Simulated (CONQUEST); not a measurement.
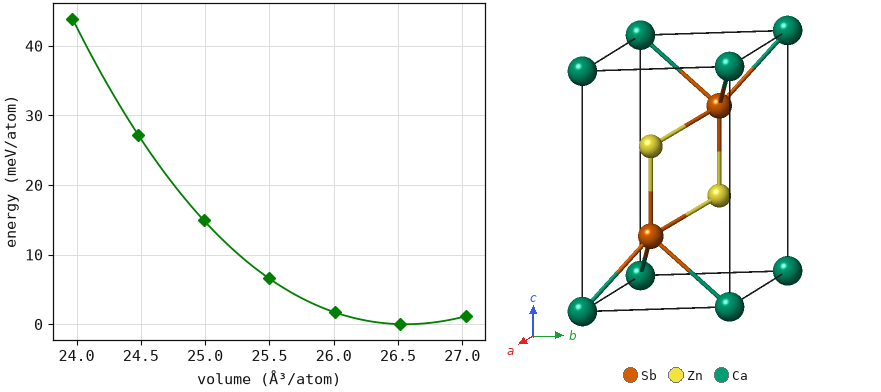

Plotted: energy against volume for CaZn₂Sb₂, space group P-3m1 (No. 164). The conventional cell is drawn beside the plot.

The given structure:
```xyz
10
Lattice="4.4410 0.0000 0.0000 0.0000 7.4640 0.0000 0.0000 0.0000 7.6920" Properties=species:S:1:pos:R:3 pbc="T T T"
Sb    0.0000    5.5450    2.5640
Sb    2.2205    5.5450    6.4100
Sb    0.0000    1.9190    5.1280
Sb    2.2205    1.9190    1.2820
Zn    0.0000    2.7565    2.5640
Zn    2.2205    2.7565    6.4100
Zn    0.0000    4.7075    5.1280
Zn    2.2205    4.7075    1.2820
Ca    0.0000    0.0000    0.0000
Ca    2.2205    0.0000    3.8460
```

Calculation (CONQUEST 1.3): DFT in numerical atomic orbitals with pseudopotentials, no spin polarisation; energies at scaled volumes of the given cell, shape and fractions fixed, counted from the fit's minimum, third-order Birch-Murnaghan fit. Level: PBE.

- k mesh: 6×4×4
- occupations: Fermi–Dirac
- smearing width: 0.05 eV
- potentials: PseudoDojo NC PBE
- program settings: basis DZP, grid points 48,72,72

From this curve and the settings, what does the calculation give for the pressure at the same points?

The pressure falls from 6.01 GPa at volume 23.97 Å³/atom to −0.73 GPa at 27.03 Å³/atom, and changes sign near 26.54 Å³/atom.

| volume (Å³/atom) | pressure (GPa) |
| --- | --- |
| 23.97 | 6.01 |
| 24.48 | 4.52 |
| 24.99 | 3.23 |
| 25.50 | 2.08 |
| 26.01 | 1.07 |
| 26.52 | 0.03 |
| 27.03 | −0.73 |

Limits of the calculation: the atomic fractions, and in a volume scan the shape, are frozen while scaling, which makes layered, chain and framework solids too stiff.

The PBE equation of state behind this needed 21 min (wall time) on one thread of Intel Xeon Platinum 8559C (Emerald Rapids). The host was shared with other jobs.
